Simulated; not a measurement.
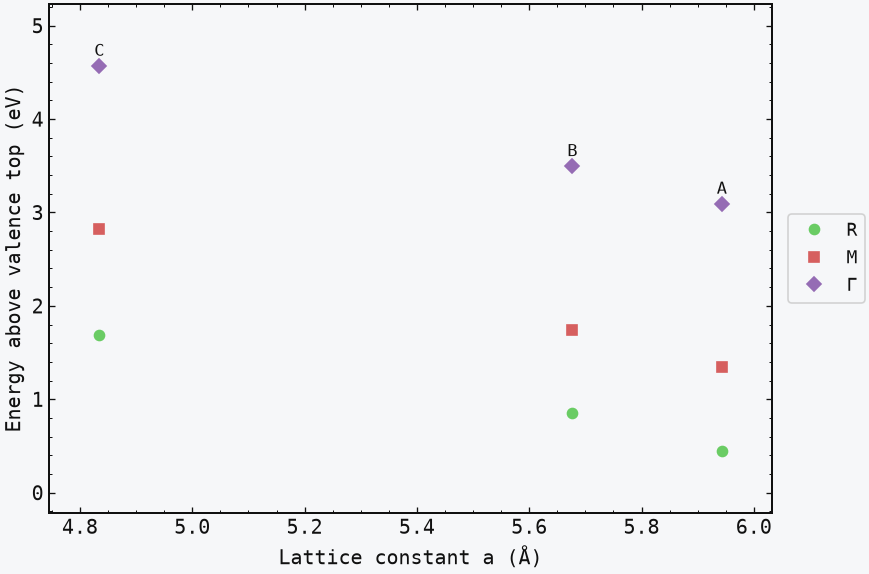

Lowest conduction level at each named k point, counted from the valence-band top at R, for three cubic perovskite-type crystals against the lattice constant, each in a cell relaxed with r2SCAN. All by the program with PBE, with spin-orbit coupling, no moments; potentials: built-in PAW set.

### Which letter is which compound? They are CsPbF₃, CsPbBr₃ and CsPbCl₃.

A is CsPbBr₃; B is CsPbCl₃; C is CsPbF₃.

### How does the value at Γ change from F to Br?

CsPbF₃ 4.57, CsPbCl₃ 3.50 and CsPbBr₃ 3.09 eV: it falls at each step to the heavier element.

### With the valence top at R, which of these have their lowest conduction level there too?

CsPbF₃, CsPbCl₃ and CsPbBr₃ (direct among these points).

```
compound  a (Å)  k mesh  R (eV)  M (eV)  Γ (eV)
  CsPbF₃  4.834   6×6×6    1.69    2.82    4.57
 CsPbCl₃  5.677   4×4×4    0.86    1.74    3.50
 CsPbBr₃  5.943   4×4×4    0.44    1.35    3.09
```

LDA, GGA and most meta-GGA functionals understate gaps. CsPbCl₃: CsPbCl3 is cubic only at high temperature; at room temperature it is distorted. CsPbBr₃: CsPbBr3 is cubic only at high temperature; at room temperature it is distorted.

Time and hardware: of two of the runs behind this (inputs of 5 atoms), the shorter took 17 s of wall time and the longer 35 s, on one NVIDIA H100 GPU, with 2 threads of AMD EPYC 7R13 (Zen 3). The hosts were shared with other jobs. The program was a development build.
